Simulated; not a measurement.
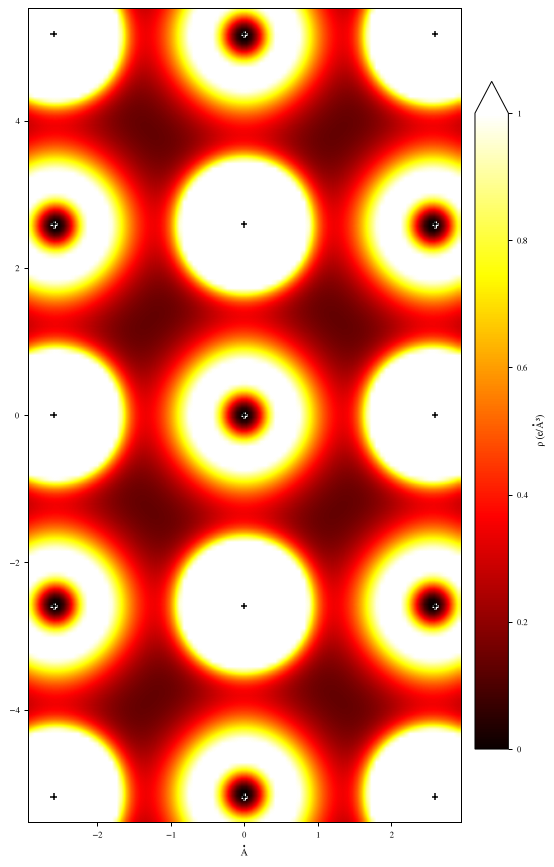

The valence charge density (pseudo) on a plane through atoms (crosses mark nuclei in the plane).

All numbers below come from an electronic-structure code, Kohn-Sham DFT of a periodic cell, r2SCAN, built-in PAW.

Candidates:
A. TiTe₂, a = 3.75 Å, b = 3.75 Å, c = 6.45 Å, α = 90.00°, β = 90.00°, γ = 120.00°. Space group P-3m1; computed pressure about 2 GPa in this cell.
B. Ga, a = 2.73 Å, b = 2.73 Å, c = 4.56 Å, α = 90.00°, β = 90.00°, γ = 90.00°. Space group I4/mmm; a cell that goes back to a database of computed crystals (as listed there, or changed since), not necessarily the ambient phase; computed pressure about 3 GPa in this cell.
C. ZrS, a = 5.18 Å, b = 5.18 Å, c = 5.18 Å, α = 90.00°, β = 90.00°, γ = 90.00°. Space group Fm-3m; computed pressure about 4 GPa in this cell.

### Which candidate gave the map?

Candidate C: ZrS on the (001) plane of the conventional cell, which holds Zr and S. Zr–S (2.59 Å): the density is about 0.35 e/Å³ at the midpoint.

Time and hardware: 3 timed runs behind this (r2SCAN single point) needed 2 to 5 s of wall time each, on 2 threads of Arm Neoverse V1 or Intel Xeon Platinum 8375C (Ice Lake). The hosts were shared, so the times are rough. The program was a development build.
